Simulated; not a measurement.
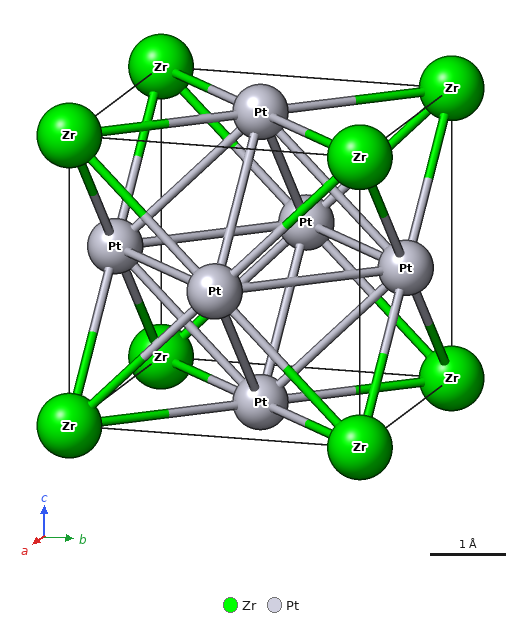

The input geometry (ball-and-stick view of the cell of the calculation, seen slightly off an axis). An atom can appear more than once, as a periodic image.

# ZrPt3: band-structure calculation

ZrPt3 (P4/mmm, 4 atoms in the cell), computed with DFT, LDA, all-electron LAPW, scalar-relativistic, no spin polarisation.

The structure derives from an entry of the Crystallography Open Database. It belongs to a series of runs on one base structure; here: equal xx and yy strain of +2 %.

**Input**
```yaml
crystal:
  lattice:
    - [4.0698, 0.0, 0.0]
    - [0.0, 4.0698, 0.0]
    - [0.0, 0.0, 3.99]
  atoms:
    - { symbol: Zr, position: [0.0, 0.0, 0.0] }
    - { symbol: Pt, position: [0.0, 0.5, 0.5] }
    - { symbol: Pt, position: [0.5, 0.0, 0.5] }
    - { symbol: Pt, position: [0.5, 0.5, 0.0] }
kpoints:
  mp_grid: { grid: [9, 9, 9] }
  band_path:
    path:
      - [0.0, 0.0, 0.0]
      - [0.0, 0.5, 0.0]
      - [0.5, 0.5, 0.0]
      - [0.0, 0.0, 0.0]
      - [0.0, 0.0, 0.5]
      - [0.0, 0.5, 0.5]
      - [0.5, 0.5, 0.5]
      - [0.0, 0.0, 0.5]
      - [0.0, 0.5, 0.0]
    npoints: 5
scf:
  occupations: { method: fermi_dirac, width: 0.08 }
hamiltonian:
  xc: lda
  pseudopotentials: { kind: all_electron, lapw: { basis_error: 0.001 } }
output:
  forces: true
  stress: true
  eigenvalues: true
```

Run as:
```bash
dft run input.yaml --threads 1 --pin off --max-ram 4096MiB --backend cpu --events-out ev --progress --plain --runs-dir out
```

**What the program printed**
```
LAPW: plane waves up to 8.156 Å⁻¹, error target 1.0e-3 eV per atom; small_component_spin mean_spin; Zr in spheres of 1.425 Å, 28 of its electrons in bands, Dirac shells []; Pt in spheres of 1.425 Å, 42 of its electrons in bands, Dirac shells [] (how accurate: hamiltonian.pseudopotentials.lapw.basis_error, Limitations)
Engine: dft, aarch64-unknown-linux-gnu
Pseudopotentials: kind: all_electron
Pseudopotential: Zr, LAPW, valence charge 28, lapw/all_electron/scalar/gaussian/Zr, Koelling and Harmon's equation, gaussian nucleus
Pseudopotential: Pt, LAPW, valence charge 42, lapw/all_electron/scalar/gaussian/Pt, Koelling and Harmon's equation, gaussian nucleus
Functional definition: SPW92
  exchange = slater_x
  correlation = pw_c
Crystal: 4 atoms, lattice volume = 66.087 Å³
Basis set: ecut = 253.43282910963606 eV, 611 PW (Γ), exchange–correlation at level 2
Bands: 93, of which v1, the nominal top of the filled ones, is band 77 counted from 1 (76 counted from 0)
Symmetry: 16 space group operations
Space group: P4/mmm (ITA 123), of the structure as read, at distance tolerance 4.0e-5 Å
k-points: 75 of 729
Non-local potential: Zr, projectors of the file, none
Non-local potential: Pt, projectors of the file, none
Initial density: superposition of atomic densities (chi_scale 0.1, normalization cell, long waves kept (reshape's long-wave potential 0.00 eV rms))
Initial wavefunctions: plane waves of lowest kinetic energy (no species holds an atomic orbital)
Functional: x = slater, c = lda
iter 1 solved again at ethr=1.12e-3 eV; its pass at ethr=1.00e-1 eV (dr2=1.73e0 eV) is discarded
SCF iter   1: F=—  HF=-1599865.543839 eV  |F-HF|=—  |Δ(HF+E_count)|=         —  Δρ=4.11e-2  dr2=1.73e0  ethr=1.12e-3  ⟨swp⟩=2.1  Hψ=42249  notcnv=0
preconditioner: auto → Kerker (q_TF=auto, 3.141 Å⁻¹)  [metal: Δε(μ)=0.012 eV  Ē_g=14.862 eV  σ=0.080 eV  W_gap=0.04  n_scr=30 (ndim 8)  ℏωp=28.9 eV  f_vac=0.001  D(μ)=1.26/eV (n_scr^D=6)]
SCF iter   2: F=—  HF=-1599864.562087 eV  |F-HF|=—  |Δ(HF+E_count)|=   9.82e-1  Δρ=3.09e-2  dr2=1.45e0  ethr=1.12e-3  ⟨swp⟩=2.5  Hψ=20534  notcnv=0
iter 3 solved again at ethr=7.17e-5 eV; its pass at ethr=9.41e-4 eV (dr2=1.10e-1 eV) is discarded
SCF iter   3: F=—  HF=-1599863.535539 eV  |F-HF|=—  |Δ(HF+E_count)|=    1.03e0  Δρ=1.18e-2  dr2=1.10e-1  ethr=7.17e-5  ⟨swp⟩=2.0  Hψ=34116  notcnv=0
SCF iter   4: F=—  HF=-1599863.482627 eV  |F-HF|=—  |Δ(HF+E_count)|=         —  Δρ=4.37e-3  dr2=1.59e-2  ethr=7.17e-5  ⟨swp⟩=2.0  Hψ=20302  notcnv=0
the basis was enlarged: its passes take 925.4 KiB over the memory plan, 1 of 1 planned eigensolver slots
SCF iter   5: F=—  HF=-1599863.481420 eV  |F-HF|=—  |Δ(HF+E_count)|=   1.21e-3  Δρ=3.51e-3  dr2=1.09e-2  ethr=1.03e-5  ⟨swp⟩=2.0  Hψ=20524  notcnv=0
SCF iter   6: F=—  HF=-1599863.484021 eV  |F-HF|=—  |Δ(HF+E_count)|=   2.60e-3  Δρ=2.84e-3  dr2=9.21e-3  ethr=7.10e-6  ⟨swp⟩=2.0  Hψ=20276  notcnv=0
SCF iter   7: F=—  HF=-1599863.480014 eV  |F-HF|=—  |Δ(HF+E_count)|=   4.01e-3  Δρ=1.26e-3  dr2=1.94e-3  ethr=5.98e-6  ⟨swp⟩=2.0  Hψ=19056  notcnv=0
SCF iter   8: F=—  HF=-1599863.479608 eV  |F-HF|=—  |Δ(HF+E_count)|=   4.06e-4  Δρ=4.11e-4  dr2=1.12e-4  ethr=1.26e-6  ⟨swp⟩=2.0  Hψ=20525  notcnv=0
SCF iter   9: F=—  HF=-1599863.479602 eV  |F-HF|=—  |Δ(HF+E_count)|=   6.57e-6  Δρ=1.77e-4  dr2=2.12e-5  ethr=7.29e-8  ⟨swp⟩=2.0  Hψ=20527  notcnv=0
SCF iter  10: F=—  HF=-1599863.479603 eV  |F-HF|=—  |Δ(HF+E_count)|=   1.26e-6  Δρ=4.99e-5  dr2=4.56e-6  ethr=1.38e-8  ⟨swp⟩=2.0  Hψ=20525  notcnv=0
SCF iter  11: F=—  HF=-1599863.479602 eV  |F-HF|=—  |Δ(HF+E_count)|=   8.81e-7  Δρ=1.93e-5  dr2=5.10e-7  ethr=2.96e-9  ⟨swp⟩=2.0  Hψ=20525  notcnv=0
SCF iter  12: F=—  HF=-1599863.479602 eV  |F-HF|=—  |Δ(HF+E_count)|=   3.82e-8  Δρ=1.09e-5  dr2=2.05e-7  ethr=3.31e-10  ⟨swp⟩=2.0  Hψ=20525  notcnv=0
SCF iter  13: F=-1599863.479602 eV  HF=-1599863.479602 eV  |F-HF|=6.10e-8  |Δ(HF+E_count)|=   8.34e-8  Δρ=4.22e-6  dr2=2.66e-8  ethr=1.33e-10  ⟨swp⟩=2.0  Hψ=20525  notcnv=0
SCF 1 converged in 13 iterations: F = -1599863.479602 eV  dr2 = 2.66e-8
```

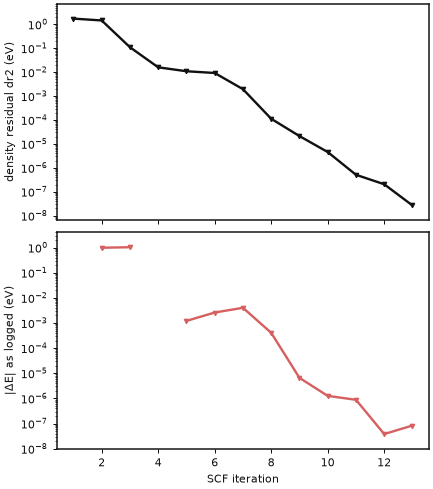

Convergence of the self-consistent field: density residual dr2 and size of the energy change against the SCF iteration. The residual falls at every step.

```
NSCF: frozen V_eff on 41 k-points
SCF converged after 13 iterations
Free energy (F): -1599863.479602 eV
Harris-Foulkes:  -1599863.479602 eV  (|F-HF|=6.10e-8)
Internal energy: -1599863.465084 eV  (E = F + TS)
E sigma→0 (E₀):  -1599863.472343 eV
Entropy (-TS):   -0.014518 eV (-3.629 meV/atom)
Fermi energy:    25.791380 eV
--- Per-component energies (eV) ---
  E_band       = -13529.830173
  E_kinetic    = 1806250.901723
  E_xc         = -31244.696635
  E_electrostatic = -3374869.670172  (all electrons and nuclei)
  E_smearing   = -0.014518  (= −TS)
  E_closure    = 0.000000  (closes the sum)
  E_atoms      = -1599828.590237  (free atoms, spherical and without spin; not in F)
  Σ components = -1599863.479602   (vs F -1599863.479602, Δ=0.00e0)
  Basis errors (estimates in eV, not in F): energy 1.9e-4 per atom: plane waves 1.5e-4 (7.5e-5 summed), levels above the bands 7.6e-72, relativity 1.0e-8, radial functions 3.7e-5, core shells 4.2e-7; eigenvalues (radial functions only) 3.3e-6; not estimated: angular momenta, meshes, grids; target (lapw.basis_error) 1.0e-3; muffin-tin radii Zr 1.425 Å, Pt 1.425 Å
--- Forces (eV/Å), atoms counted from 1 ---
  atom   1  Zr     0.00000000     0.00000000     0.00000000
  atom   2  Pt     0.00000000    -0.00000000     0.00000000
  atom   3  Pt    -0.00000000     0.00000000     0.00000000
  atom   4  Pt     0.00000000     0.00000000     0.00000000
  max |Σ_I F_I| component: 1.03e-29 eV/Å
--- Stress (GPa, compression-positive) ---
      -13.455469       0.000000       0.000000
        0.000000     -13.455469       0.000000
        0.000000       0.000000     -10.268451
  P = ⅓ Tr σ = -12.3931 GPa (-123.931 kbar)
--- Band table (eV; the first three rows and the last of 75) ---
  k-point 0: bands = ["-286.6263", "-286.6263", "-286.6254", "-277.8607", "-277.8607", "-277.8581", "-277.8581", "-277.8299", "-277.8299", "-277.8284", "-277.8284", "-277.8044", "-277.8003", "-277.7858", "-277.7858", "-277.7741", "-277.7741", "-277.7277", "-144.4486", "-144.4484", "-144.4421", "-144.4407", "-144.4407", "-73.4650", "-73.4506", "-73.3985", "-42.0731", "-42.0730", "-42.0730", "-42.0728", "-42.0588", "-42.0588", "-42.0578", "-42.0570", "-42.0222", "-42.0222", "-42.0203", "-42.0200", "-42.0158", "-42.0158", "-42.0044", "-42.0041", "-42.0041", "-42.0020", "-41.9644", "-41.9644", "-41.9462", "-27.6843", "-27.6843", "-27.6779", "-27.5834", "-27.5632", "-27.5632", "-27.4376", "-27.4376", "-27.4033", "-24.0988", "-2.1640", "-2.1640", "-2.1612", "15.9601", "18.6495", "18.6546", "18.9286", "19.1918", "19.2109", "19.2109", "21.8551", "21.8551", "22.0497", "23.6111", "23.8381", "24.6727", "25.0917", "25.2629", "25.2629", "27.1309", "27.1309", "27.4915", "27.7073", "27.8358", "29.2772", "29.4170", "29.4170", "33.9255", "34.0240", "34.7553", "34.7553", "35.0221", "37.0736", "37.4075", "37.4075", "37.7313"]
  k-point 1: bands = ["-286.6263", "-286.6263", "-286.6254", "-277.8607", "-277.8607", "-277.8581", "-277.8581", "-277.8299", "-277.8299", "-277.8284", "-277.8284", "-277.8044", "-277.8003", "-277.7858", "-277.7858", "-277.7741", "-277.7741", "-277.7277", "-144.4486", "-144.4484", "-144.4421", "-144.4407", "-144.4407", "-73.4648", "-73.4506", "-73.3987", "-42.0731", "-42.0730", "-42.0730", "-42.0728", "-42.0588", "-42.0588", "-42.0578", "-42.0570", "-42.0222", "-42.0222", "-42.0203", "-42.0200", "-42.0158", "-42.0158", "-42.0044", "-42.0041", "-42.0041", "-42.0020", "-41.9644", "-41.9644", "-41.9462", "-27.6811", "-27.6811", "-27.6731", "-27.5837", "-27.5623", "-27.5623", "-27.4418", "-27.4418", "-27.4097", "-24.0972", "-2.1731", "-2.1656", "-2.1656", "16.1256", "18.7450", "18.7812", "19.0244", "19.2548", "19.3106", "19.3106", "21.9203", "21.9203", "21.9492", "23.6308", "23.7227", "24.5481", "24.7134", "24.7134", "25.0922", "26.4016", "27.2083", "27.2083", "27.6248", "28.1669", "29.2523", "29.6657", "29.6657", "32.8262", "34.4792", "35.0549", "35.0549", "36.1499", "37.1336", "37.5053", "37.5053", "37.6805"]
  k-point 2: bands = ["-286.6263", "-286.6263", "-286.6254", "-277.8607", "-277.8607", "-277.8581", "-277.8581", "-277.8299", "-277.8299", "-277.8284", "-277.8284", "-277.8044", "-277.8003", "-277.7858", "-277.7858", "-277.7741", "-277.7741", "-277.7277", "-144.4486", "-144.4484", "-144.4421", "-144.4407", "-144.4407", "-73.4643", "-73.4506", "-73.3992", "-42.0731", "-42.0730", "-42.0730", "-42.0728", "-42.0588", "-42.0588", "-42.0578", "-42.0570", "-42.0222", "-42.0222", "-42.0203", "-42.0200", "-42.0158", "-42.0158", "-42.0045", "-42.0041", "-42.0041", "-42.0020", "-41.9644", "-41.9644", "-41.9462", "-27.6726", "-27.6726", "-27.6596", "-27.5845", "-27.5595", "-27.5595", "-27.4532", "-27.4532", "-27.4270", "-24.0931", "-2.2032", "-2.1697", "-2.1697", "16.6049", "18.9654", "19.1581", "19.2975", "19.4373", "19.6061", "19.6061", "21.6733", "22.0930", "22.0930", "23.3944", "23.6675", "23.7178", "23.7178", "24.1858", "24.8236", "25.0934", "26.8361", "26.8361", "27.3963", "28.0165", "29.1941", "30.5847", "30.5847", "31.6477", "34.8914", "35.4395", "35.4395", "36.9498", "37.3571", "38.0546", "38.0546", "38.6605"]
  k-point 74: bands = ["-286.6263", "-286.6263", "-286.6254", "-277.8607", "-277.8607", "-277.8581", "-277.8581", "-277.8299", "-277.8299", "-277.8284", "-277.8284", "-277.8044", "-277.8003", "-277.7858", "-277.7858", "-277.7741", "-277.7741", "-277.7277", "-144.4486", "-144.4484", "-144.4421", "-144.4407", "-144.4407", "-73.4571", "-73.4567", "-73.4001", "-42.0732", "-42.0729", "-42.0729", "-42.0728", "-42.0595", "-42.0580", "-42.0575", "-42.0574", "-42.0230", "-42.0214", "-42.0201", "-42.0201", "-42.0158", "-42.0158", "-42.0047", "-42.0044", "-42.0035", "-42.0020", "-41.9644", "-41.9644", "-41.9461", "-27.7018", "-27.6953", "-27.6780", "-27.6775", "-27.5234", "-27.4739", "-27.4736", "-27.4410", "-27.3865", "-24.0915", "-2.2111", "-2.2022", "-2.2006", "18.4130", "18.4924", "18.4934", "19.2415", "21.2049", "21.2873", "21.3772", "21.8501", "21.9516", "22.0793", "22.2482", "22.4836", "24.0256", "24.1772", "24.2149", "24.7752", "25.1258", "25.7791", "25.7867", "26.9676", "27.0418", "27.5609", "28.6957", "28.7817", "32.2548", "32.3911", "32.6748", "34.9454", "38.1805", "38.2386", "38.2622", "38.6317", "41.2997"]
```

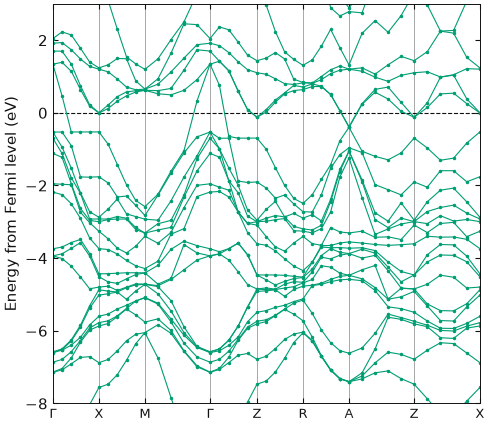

Band structure along Γ–X–M–Γ–Z–R–A–Z–X, with energies from the Fermi level. Bands cross the Fermi level: a metal at this level of theory.

**Key numbers**

```csv
quantity,value
outcome,converged
space group (tolerance 0.01 Å),P4/mmm (123)
electrons in bands,154
free energy,−1599863.4796 eV
Fermi energy,25.791 eV
pressure,−12.39 GPa
electronic character,metal
largest force (length of the vector),under 0.001 eV/Å
hardware,"1 thread of Arm Neoverse V2, 112 GiB of memory available, shared host"
wall time,4 min
peak memory,1.1 GiB
```

Spin–orbit coupling is left out, which matters for Pt. The cell is under a tension of 12.4 GPa at this level, so it is not at its volume of zero pressure.
